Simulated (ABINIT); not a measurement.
## Dielectric calculation, with input and output: GaN (part 3 of 3)

GaN (P6₃mc, 4 atoms in the cell); Kohn-Sham DFT of a periodic cell, PBE, PseudoDojo NC SR PBE v0.4.1 standard, no spin polarisation (ABINIT 10.8.3); cutoff 1088.46 eV, 8×8×4 k-mesh, fixed occupations. The structure derives from an entry of the Crystallography Open Database.

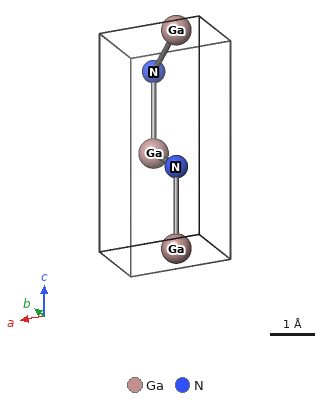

*The structure as given in the input (ball-and-stick view of the cell of the calculation, seen at an oblique angle). An atom can appear more than once, as a periodic image.*

The program's output, continued:
```
 Total localisation tensor (bohr^2) in cartesian coordinates
  WARNING : still subject to testing - especially symmetries.
      direction              matrix element
   alpha     beta       real part   imaginary part
     1        1       1.1503807351   -0.0000000000
     1        2      -0.3985035763   -0.0000000000
     1        3       0.0000000000    0.0000000000
     2        1      -0.3985035763   -0.0000000000
     2        2       0.6902284412    0.0000000000
     2        3       0.0000000000    0.0000000000
     3        1       0.0000000000    0.0000000000
     3        2       0.0000000000    0.0000000000
     3        3       0.6909401053   -0.0000000000

 respfn : d/dk was computed, but no 2DTE, so no DDB output.

================================================================================
== DATASET  3 ==================================================================

--- !DatasetInfo
iteration_state: {dtset: 3, }
dimensions: {natom: 4, nkpt: 128, mband: 18, nsppol: 1, nspinor: 1, nspden: 1, mpw: 3742, }
cutoff_energies: {ecut:  40.0, pawecutdg:  -1.0, }
electrons: {nelect:   3.60000000E+01, charge:   0.00000000E+00, occopt:   1.00000000E+00, tsmear:   1.00000000E-02, }
meta: {optdriver: 1, rfelfd: 3, }
...

 mkfilename : getwfk/=0, take file _WFK from output of DATASET   1.

 mkfilename : getddk/=0, take file _1WF from output of DATASET   2.

 Exchange-correlation functional for the present dataset will be:
  GGA: Perdew-Burke-Ernzerhof functional - ixc=11
  J.P.Perdew, K.Burke, M.Ernzerhof, PRL 77, 3865 (1996)

 Real(R)+Recip(G) space primitive vectors, cartesian coordinates (Bohr,Bohr^-1):
 R(1)=  6.0093291  0.0000000  0.0000000  G(1)=  0.1664079  0.0960757  0.0000000
 R(2)= -3.0046645  5.2042316  0.0000000  G(2)=  0.0000000  0.1921513  0.0000000
 R(3)=  0.0000000  0.0000000  9.7623252  G(3)=  0.0000000  0.0000000  0.1024346
 Unit cell volume ucvol=  3.0530638E+02 bohr^3
 Angles (23,13,12)=  9.00000000E+01  9.00000000E+01  1.20000000E+02 degrees
 setup1 : take into account q-point for computing boxcut.

 getcut: wavevector=  0.0000  0.0000  0.0000  ngfft=  36  36  60
         ecut(hartree)=     40.000   => boxcut(ratio)=   2.10417
--------------------------------------------------------------------------------

 ==>  initialize data related to q vector <==

 The list of irreducible perturbations for this q vector is:
    1)    idir= 1    ipert=   6
    2)    idir= 3    ipert=   6

================================================================================

 The perturbation idir=   2  ipert=   6 is
 symmetric of a previously calculated perturbation.
 So, its SCF calculation is not needed.

--------------------------------------------------------------------------------
 Perturbation wavevector (in red.coord.)   0.000000  0.000000  0.000000
 Perturbation : homogeneous electric field along direction   1
 The set of symmetries contains only one element for this perturbation.
 symkpt : not enough symmetry to change the number of k points.

--------------------------------------------------------------------------------

--------------------------------------------------------------------------------

 Initialisation of the first-order wave-functions :
  ireadwf=   0

--- !BeginCycle
iteration_state: {dtset: 3, }
solver: {iscf: 7, nstep: 80, nline: 4, wfoptalg: 0, }
tolerances: {tolvrs: 1.00E-09, }
...

     iter   2DEtotal(Ha)        deltaE(Ha) residm    vres2
-ETOT  1  -163.49839392264     -1.635E+02 9.154E+01 1.118E+04
 ETOT  2  -169.15859824482     -5.660E+00 4.594E+00 1.286E+03
 ETOT  3  -169.96151928514     -8.029E-01 3.598E-01 1.343E+02
 ETOT  4  -170.03590513409     -7.439E-02 1.106E-02 6.132E+00
 ETOT  5  -170.03651949102     -6.144E-04 4.995E-03 7.936E+00
 ETOT  6  -170.03871524182     -2.196E-03 1.506E-04 2.554E-02
 ETOT  7  -170.03874143211     -2.619E-05 8.087E-05 7.069E-04
 ETOT  8  -170.03874341648     -1.984E-06 2.625E-06 4.514E-04
 ETOT  9  -170.03874378149     -3.650E-07 1.628E-06 5.001E-06
 ETOT 10  -170.03874381869     -3.720E-08 6.018E-08 4.485E-07
 ETOT 11  -170.03874382389     -5.206E-09 3.680E-08 4.879E-08
 ETOT 12  -170.03874382464     -7.508E-10 1.388E-09 1.050E-08
 ETOT 13  -170.03874382475     -1.106E-10 8.045E-10 2.872E-10

 At SCF step   13       vres2   =  2.87E-10 < tolvrs=  1.00E-09 =>converged.
-open ddk wf file :runo_DS2_1WF13
-open ddk wf file :runo_DS2_1WF14
-open ddk wf file :runo_DS2_1WF15
================================================================================

 ----iterations are completed or convergence reached----

 Mean square residual over all n,k,spin=   76.119E-14; max=  80.452E-11

 2DEtotal=   -0.1700387438E+03 Ha. Also 2DEtotal=   -0.462698993500E+04 eV
    (  non-var. 2DEtotal :   -1.7003873417E+02 Ha)

--------------------------------------------------------------------------------
 Perturbation wavevector (in red.coord.)   0.000000  0.000000  0.000000
 Perturbation : homogeneous electric field along direction   3
 The set of symmetries contains only one element for this perturbation.
 symkpt : not enough symmetry to change the number of k points.

--------------------------------------------------------------------------------

--------------------------------------------------------------------------------

 Initialisation of the first-order wave-functions :
  ireadwf=   0

--- !BeginCycle
iteration_state: {dtset: 3, }
solver: {iscf: 7, nstep: 80, nline: 4, wfoptalg: 0, }
tolerances: {tolvrs: 1.00E-09, }
...

     iter   2DEtotal(Ha)        deltaE(Ha) residm    vres2
-ETOT  1  -46.503849967776     -4.650E+01 1.107E+01 2.429E+03
 ETOT  2  -47.822050588233     -1.318E+00 3.976E-01 3.243E+02
 ETOT  3  -48.014571006630     -1.925E-01 1.986E-02 3.037E+01
 ETOT  4  -48.030726208493     -1.616E-02 1.217E-03 9.627E-01
 ETOT  5  -48.030908127083     -1.819E-04 2.052E-04 6.669E-01
 ETOT  6  -48.031243100391     -3.350E-04 1.280E-05 6.282E-03
 ETOT  7  -48.031246781687     -3.681E-06 2.418E-06 9.359E-05
 ETOT  8  -48.031246955161     -1.735E-07 1.780E-07 1.079E-05
 ETOT  9  -48.031246975810     -2.065E-08 4.104E-08 3.584E-07
 ETOT 10  -48.031246977789     -1.979E-09 3.163E-09 7.848E-09
 ETOT 11  -48.031246978015     -2.267E-10 7.989E-10 1.604E-09
 ETOT 12  -48.031246978043     -2.768E-11 5.709E-11 2.535E-10

 At SCF step   12       vres2   =  2.53E-10 < tolvrs=  1.00E-09 =>converged.
-open ddk wf file :runo_DS2_1WF13
-open ddk wf file :runo_DS2_1WF14
-open ddk wf file :runo_DS2_1WF15
================================================================================

 ----iterations are completed or convergence reached----

 Mean square residual over all n,k,spin=   91.729E-15; max=  57.090E-12

 2DEtotal=   -0.4803124698E+02 Ha. Also 2DEtotal=   -0.130699681340E+04 eV
    (  non-var. 2DEtotal :   -4.8031243143E+01 Ha)
================================================================================

 ---- first-order wavefunction calculations are completed ----

 ==> Compute Derivative Database <==
 The violation of the charge neutrality conditions
 by the effective charges is as follows :
    atom        electric field
 displacement     direction
       1               1       -0.018054        0.000000
       1               2        0.000000        0.000000
       1               3        0.000000        0.000000
       2               1        0.000000        0.000000
       2               2       -0.018054        0.000000
       2               3        0.000000        0.000000
       3               1        0.000000        0.000000
       3               2        0.000000        0.000000
       3               3        0.010957        0.000000

 Effective charge tensors after
 imposition of the charge neutrality (if requested by user),
 and eventual restriction to some part :
   atom    displacement
         1         1    2.638728E+00    0.000000E+00    0.000000E+00
         1         2   -4.256678E-16    2.638728E+00    0.000000E+00
         1         3    0.000000E+00    0.000000E+00    2.759249E+00
         2         1    2.638728E+00    0.000000E+00    0.000000E+00
         2         2    1.350689E-15    2.638728E+00    0.000000E+00
         2         3    0.000000E+00    0.000000E+00    2.759249E+00
         3         1   -2.638728E+00    0.000000E+00    0.000000E+00
         3         2   -1.247929E-15   -2.638728E+00    0.000000E+00
         3         3    0.000000E+00    0.000000E+00   -2.759249E+00
         4         1   -2.638728E+00    0.000000E+00    0.000000E+00
         4         2    3.229079E-16   -2.638728E+00    0.000000E+00
         4         3    0.000000E+00    0.000000E+00   -2.759249E+00
 Now, the imaginary part of the dynamical matrix is zeroed

  Dielectric tensor, in cartesian coordinates,
     j1       j2             matrix element
  dir pert dir pert     real part    imaginary part

   1    6   1    6         5.8014825619        -0.0000000000

   2    6   2    6         5.8014825618        -0.0000000000

   3    6   3    6         5.7724854974        -0.0000000000

  Effective charges, in cartesian coordinates,
  (from electric field response)
   if specified in the inputs, charge neutrality has been imposed
     j1       j2             matrix element
  dir pert dir pert     real part    imaginary part

   1    1   1    6         2.6387278234         0.0000000000
   1    2   1    6         2.6387278234         0.0000000000
   1    3   1    6        -2.6387278234         0.0000000000
   1    4   1    6        -2.6387278234         0.0000000000

   2    1   2    6         2.6387278234         0.0000000000
   2    2   2    6         2.6387278234         0.0000000000
   2    3   2    6        -2.6387278234         0.0000000000
   2    4   2    6        -2.6387278234         0.0000000000

   3    1   3    6         2.7592493561         0.0000000000
   3    2   3    6         2.7592493561         0.0000000000
   3    3   3    6        -2.7592493561         0.0000000000
   3    4   3    6        -2.7592493561         0.0000000000

== END DATASET(S) ==============================================================
================================================================================

 -outvars: echo values of variables after computation  --------
            acell      1.8897261259E+00  1.8897261259E+00  1.8897261259E+00 Bohr
           etotal1    -1.7375942123E+02
           etotal2    -3.1487396482E+01
           etotal3    -4.8031246978E+01
            fcart1     5.0408720100E-29 -4.4301976360E-28 -2.6869011831E-03
                       2.8004844500E-29  3.9774767097E-28 -2.6869011831E-03
                      -3.9206782300E-29  2.2636046315E-29  2.6869011831E-03
                      -3.9206782300E-29  2.2636046315E-29  2.6869011831E-03
            fcart3     0.0000000000E+00  0.0000000000E+00  0.0000000000E+00
                       0.0000000000E+00  0.0000000000E+00  0.0000000000E+00
                       0.0000000000E+00  0.0000000000E+00  0.0000000000E+00
                       0.0000000000E+00  0.0000000000E+00  0.0000000000E+00
            rprim      3.1800000000E+00  0.0000000000E+00  0.0000000000E+00
                      -1.5900000000E+00  2.7539607840E+00  0.0000000000E+00
                       0.0000000000E+00  0.0000000000E+00  5.1660000000E+00
           strten1    -2.2774209669E-04 -2.2774209612E-04 -3.0046330188E-04
                       0.0000000000E+00  0.0000000000E+00  0.0000000000E+00
           strten3     0.0000000000E+00  0.0000000000E+00  0.0000000000E+00
                       0.0000000000E+00  0.0000000000E+00  0.0000000000E+00
           xangst      1.5900000000E+00  9.1798692800E-01  2.5830000000E+00
                       1.9492142795E-17  1.8359738560E+00  0.0000000000E+00
                       1.5900000000E+00  9.1798692800E-01  4.5202500000E+00
                       1.9492142795E-17  1.8359738560E+00  1.9372500000E+00
             xred      6.6666666667E-01  3.3333333333E-01  5.0000000000E-01
                       3.3333333333E-01  6.6666666667E-01  0.0000000000E+00
                       6.6666666667E-01  3.3333333333E-01  8.7500000000E-01
                       3.3333333333E-01  6.6666666667E-01  3.7500000000E-01
 Calculation completed.
```

File anaddb.abo:
```
.Version 10.8.3 of ANADDB
================================================================================

 -outvars_anaddb: echo values of input variables ----------------------

 Flags :
     dieflag         2
 Miscellaneous information :
         asr         1

================================================================================

 read the DDB information and perform some checks

  ==== Info on the Cryst% object ====
 Real(R)+Recip(G) space primitive vectors, cartesian coordinates (Bohr,Bohr^-1):
 R(1)=  6.0093291  0.0000000  0.0000000  G(1)=  0.1664079  0.0960757  0.0000000
 R(2)= -3.0046645  5.2042316  0.0000000  G(2)=  0.0000000  0.1921513  0.0000000
 R(3)=  0.0000000  0.0000000  9.7623252  G(3)=  0.0000000  0.0000000  0.1024346
 Unit cell volume ucvol=  3.0530638E+02 bohr^3
 Angles (23,13,12)=  9.00000000E+01  9.00000000E+01  1.20000000E+02 degrees
 Time-reversal symmetry is present
 Reduced atomic positions [iatom, xred, symbol]:
    1)    0.6666667  0.3333333  0.5000000  Ga
    2)    0.3333333  0.6666667  0.0000000  Ga
    3)    0.6666667  0.3333333  0.8750000   N
    4)    0.3333333  0.6666667  0.3750000   N

 DDB file with 3 blocks has been read.

================================================================================

 Dielectric Tensor and Effective Charges

 anaddb : Zero the imaginary part of the Dynamical Matrix at Gamma,
   and impose the ASR on the effective charges

 The violation of the charge neutrality conditions
 by the effective charges is as follows :
    atom        electric field
 displacement     direction
       1               1       -0.018054        0.000000
       1               2        0.000000        0.000000
       1               3        0.000000        0.000000
       2               1        0.000000        0.000000
       2               2       -0.018054        0.000000
       2               3        0.000000        0.000000
       3               1        0.000000        0.000000
       3               2        0.000000        0.000000
       3               3        0.010957        0.000000

 Effective charge tensors after
 imposition of the charge neutrality (if requested by user),
 and eventual restriction to some part :
   atom    displacement
         1         1    2.638728E+00    0.000000E+00    0.000000E+00
         1         2   -3.433793E-16    2.638728E+00    0.000000E+00
         1         3    0.000000E+00    0.000000E+00    2.759249E+00
         2         1    2.638728E+00    0.000000E+00    0.000000E+00
         2         2   -3.433793E-16    2.638728E+00    0.000000E+00
         2         3    0.000000E+00    0.000000E+00    2.759249E+00
         3         1   -2.638728E+00    0.000000E+00    0.000000E+00
         3         2    3.433793E-16   -2.638728E+00    0.000000E+00
         3         3    0.000000E+00    0.000000E+00   -2.759249E+00
         4         1   -2.638728E+00    0.000000E+00    0.000000E+00
         4         2    3.433793E-16   -2.638728E+00    0.000000E+00
         4         3    0.000000E+00    0.000000E+00   -2.759249E+00
 Now, the imaginary part of the dynamical matrix is zeroed

================================================================================

 anaddb : the run completed successfully.
```

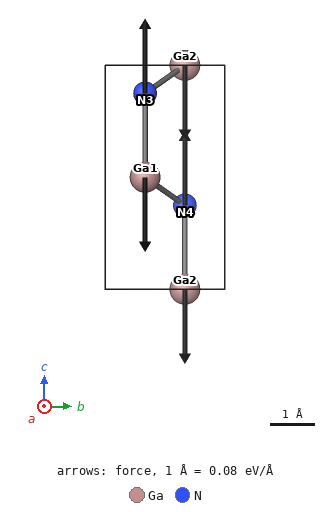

*Forces on the atoms as black arrows (ball-and-stick view of the cell of the calculation, along the a axis; atoms are numbered from 1 in the order of the input).*

The largest act on Ga1, Ga2 (0.14 eV/Å); N3, N4 (0.14 eV/Å). The geometry is not a stationary point of this energy.

The run was set up as follows.

The input:
```
# Datasets
ndtset 3

# Pseudopotentials
pp_dirpath "./"
pseudos "Ga.upf, N.upf"

# Structure
acell 3*1.0 Angstrom
rprim
     3.1800000000     0.0000000000     0.0000000000
    -1.5900000000     2.7539607840     0.0000000000
     0.0000000000     0.0000000000     5.1660000000
ntypat 2
znucl 31 7
natom 4
typat 1 1 2 2
xred
            2/3            1/3            1/2
            1/3            2/3            0.0
            2/3            1/3            7/8
            1/3            2/3            3/8

# Plane-wave basis
ecut 40.0

# k points
ngkpt 8 8 4
nshiftk 1
shiftk 0.0 0.0 0.5

# Exchange and correlation
ixc 11

# Bands and occupations
nband 18
occopt 1

# SCF cycle
nstep 80
diemac 6.0

# Output
prteig 0
prtebands 0
prtwf 0
prtden 0
prtpot 0

# Dataset 1: ground state
kptopt1 1
tolvrs1 1.0e-15
prtwf1 1

# Dataset 2: derivatives of the wave functions by k
iscf2 -3
rfelfd2 2
rfdir2 1 1 1
getwfk2 1
kptopt2 2
nqpt2 1
qpt2 0.0 0.0 0.0
tolwfr2 1.0e-18
prtwf2 1

# Dataset 3: response at q = 0 to electric field
rfelfd3 3
rfdir3 1 1 1
getwfk3 1
getddk3 2
kptopt3 2
nqpt3 1
qpt3 0.0 0.0 0.0
tolvrs3 1.0e-9
```

File mrgddb.in:
```
merged_DDB
GaN
2
runo_DS1_DDB
runo_DS3_DDB
```

File anaddb.abi:
```
ddb_filepath "merged_DDB"
output_file "anaddb.abo"
outdata_prefix "ana"
asr 1
chneut 1
dipdip 1
dieflag 2
enunit 0
```

Launch command:
```bash
mpirun --bind-to none -np 4 abinit run.abi > log 2>&1
mrgddb < mrgddb.in > mrgddb.log 2>&1
anaddb anaddb.abi > anaddb.log 2>&1
```

Key numbers:

| quantity | value |
| --- | --- |
| outcome | converged |
| space group (tolerance 0.01 Å) | P6₃mc (186) |
| electrons treated | 36 |
| free energy | −4728.2347 eV |
| Fermi energy | 5.430 eV |
| pressure | 7.41 GPa |
| largest force (length of the vector) | 0.138 eV/Å |
| ε∞ (xx, yy, zz) | 5.80, 5.80, 5.77 |
| Born charges (mean of the diagonal) | Ga1, Ga2 (2.68 e); N3, N4 (−2.68 e) |
| hardware | 4 threads of Arm Neoverse V1, 24 GiB of memory available, shared host |

Remarks:

The cell is under a pressure of 7.4 GPa at this level, so it is not at its volume of zero pressure.
